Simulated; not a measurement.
```yaml
crystal:
  lattice:
    - [4.25370, -4.25370, -4.25370]
    - [-4.25370, 4.25370, -4.25370]
    - [4.25370, 4.25370, 4.25370]
  atoms:
    - { symbol: Li, position: [0.99957, 0.25028, 0.75081] }
    - { symbol: Mg, position: [0.99958, 0.00294, 0.99807] }
    - { symbol: Mg, position: [0.75227, 0.49756, 0.75075] }
    - { symbol: Mg, position: [0.99958, 0.75025, 0.25075] }
    - { symbol: Mg, position: [0.75226, 0.25025, 0.99807] }
    - { symbol: Mg, position: [0.99958, 0.49757, 0.50345] }
    - { symbol: Mg, position: [0.75227, 0.00294, 0.25615] }
    - { symbol: Mg, position: [0.49959, 0.75026, 0.75075] }
    - { symbol: Mg, position: [0.49420, 0.49757, 0.99806] }
    - { symbol: Mg, position: [0.75226, 0.75563, 0.50344] }
    - { symbol: Mg, position: [0.24688, 0.00295, 0.75075] }
    - { symbol: Mg, position: [0.49957, 0.25025, 0.25075] }
    - { symbol: Mg, position: [0.50495, 0.00294, 0.50344] }
    - { symbol: Mg, position: [0.24689, 0.74488, 0.99806] }
    - { symbol: Mg, position: [0.24688, 0.49755, 0.24537] }
    - { symbol: Mg, position: [0.24689, 0.25025, 0.50345] }
    - { symbol: O, position: [0.74418, 0.25026, 0.49535] }
    - { symbol: O, position: [0.74419, 0.99487, 0.75075] }
    - { symbol: O, position: [0.49957, 0.50025, 0.50075] }
    - { symbol: O, position: [0.74957, 0.75025, 0.00074] }
    - { symbol: O, position: [0.49957, 0.25025, 0.75075] }
    - { symbol: O, position: [0.74957, 0.50024, 0.25074] }
    - { symbol: O, position: [0.49957, 0.00025, 0.00074] }
    - { symbol: O, position: [0.24957, 0.75025, 0.50074] }
    - { symbol: O, position: [0.25496, 0.50564, 0.75076] }
    - { symbol: O, position: [0.49958, 0.75025, 0.25075] }
    - { symbol: O, position: [0.99958, 0.99485, 0.49535] }
    - { symbol: O, position: [0.25497, 0.25026, 0.00614] }
    - { symbol: O, position: [0.24957, 0.00024, 0.25074] }
    - { symbol: O, position: [0.99958, 0.75025, 0.75075] }
    - { symbol: O, position: [0.99958, 0.50564, 0.00613] }
    - { symbol: O, position: [0.99957, 0.25024, 0.25075] }
```

Spin-polarised.

The calculation used an electronic-structure code, DFT PBE, scalar-relativistic, plane waves, PAW.

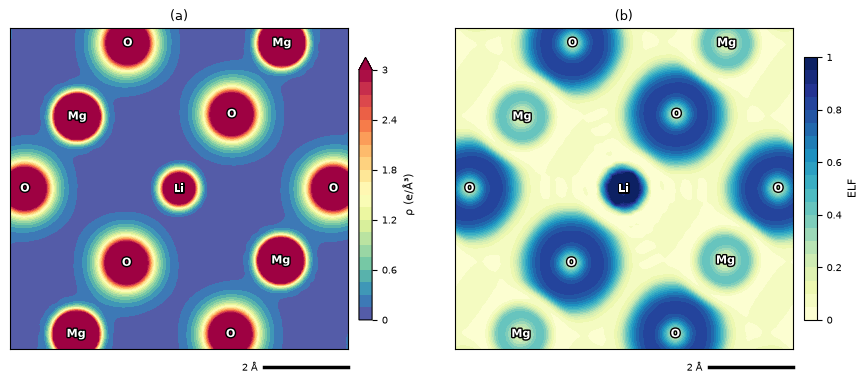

LiMg15O16 (cell with a defect). (a) valence pseudo-density; (b) ELF on the (001) plane of the calculation cell.

In a PAW calculation such maps are meaningful between the atoms, not at the nuclei.

Interpret the plot.

The section cuts through Li, Mg and O sites.
Mg–O (2.08 Å): the density is about 0.35 e/Å³ at the midpoint; the ELF peaks at about 0.85 in the valence shell of O, 0.6 Å from its nucleus, and is about 0.35 at the midpoint.
Li–O (2.17 Å): ρ at the midpoint is about 0.23 e/Å³; the ELF peaks at about 0.85 in the valence shell of O, 0.7 Å from its nucleus, and is about 0.50 at the midpoint.
Mg–O (2.13 Å): the density is about 0.32 e/Å³ at the midpoint; the ELF peaks at about 0.85 in the valence shell of O, 0.6 Å from its nucleus, and is about 0.30 at the midpoint.
Between the atoms the lowest density in this plane is 0.05 e/Å³.
The features right at Li lie inside the PAW spheres, where the map follows smoothed inner orbitals and isn't to be read closely.

Time and hardware: the PBE relaxation behind this (32 atoms in its input) took 35 s of wall time on 8 threads of Intel Xeon 6975P-C (Granite Rapids), with a peak memory of 1.9 GiB. Launch command: `dft run input.yaml --threads 8 --pin off --max-ram 22528MiB --backend cpu --events-out ev --progress --plain --runs-dir out`. The host was shared, so the time is rough. The program was a development build.
